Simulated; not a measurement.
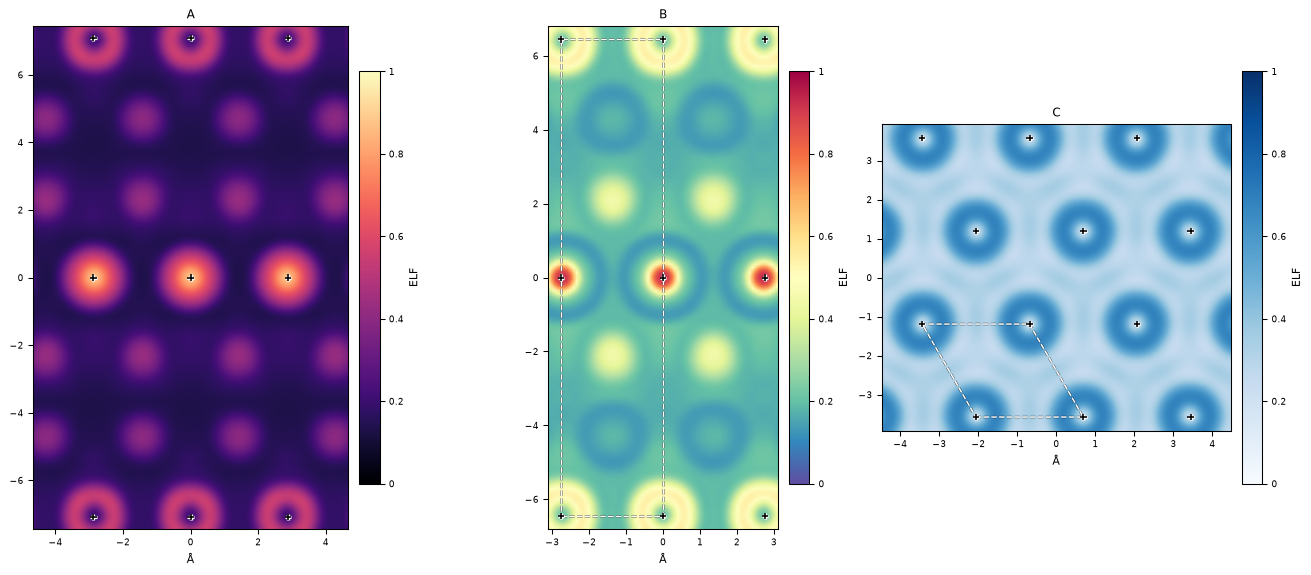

The ELF of 3 systems, each on a plane through atoms (crosses mark nuclei in the plane).

The calculation used an electronic-structure code, Kohn-Sham DFT of a periodic cell, HSE06, built-in PAW.

System 1: Ir, the (001) plane of the conventional cell. Space group P6₃/mmc; a structure from a database of computed crystals, not necessarily the ambient phase; computed pressure about −15 GPa in this cell.

```yaml
crystal:
  lattice:
    - [2.75138, 0.00000, 0.00000]
    - [-1.37569, 2.38276, 0.00000]
    - [0.00000, 0.00000, 4.46229]
  atoms:
    - { symbol: Ir, position: [0.33333, 0.66667, 0.25000] }
    - { symbol: Ir, position: [0.66667, 0.33333, 0.75000] }
```

System 2: AgPd, the (010) plane of the conventional cell. Space group R-3m; a structure from a database of computed crystals, not necessarily the ambient phase; computed pressure about −6 GPa in this cell.

System 3: CuPd, the (100) plane of the conventional cell. Space group R-3m; a structure from a database of computed crystals, not necessarily the ambient phase; computed pressure about −6 GPa in this cell.

### Match each panel to its system.

Panel A is system 2, AgPd: the plane holds Ag and Pd. Ag–Ag (2.88 Å): the ELF is about 0.15 at the midpoint (no shared electron pair shows on this line). Panel B is system 3, CuPd: the plane holds Pd and Cu. Pd–Pd (2.76 Å): the ELF is about 0.20 at the midpoint (no shared electron pair shows on this line). Panel C is system 1, Ir: the plane holds Ir. Ir–Ir (2.75 Å): the ELF is about 0.35 at the midpoint (no localised pair shows between them).

Cost: 3 timed runs behind this (HSE06 single point; inputs of 2 atoms) took 9.2 to 33 s of wall time each, on one NVIDIA H100 GPU, with 2 threads of AMD EPYC 7R13 (Zen 3). The hosts were shared with other jobs. The program was a development build.
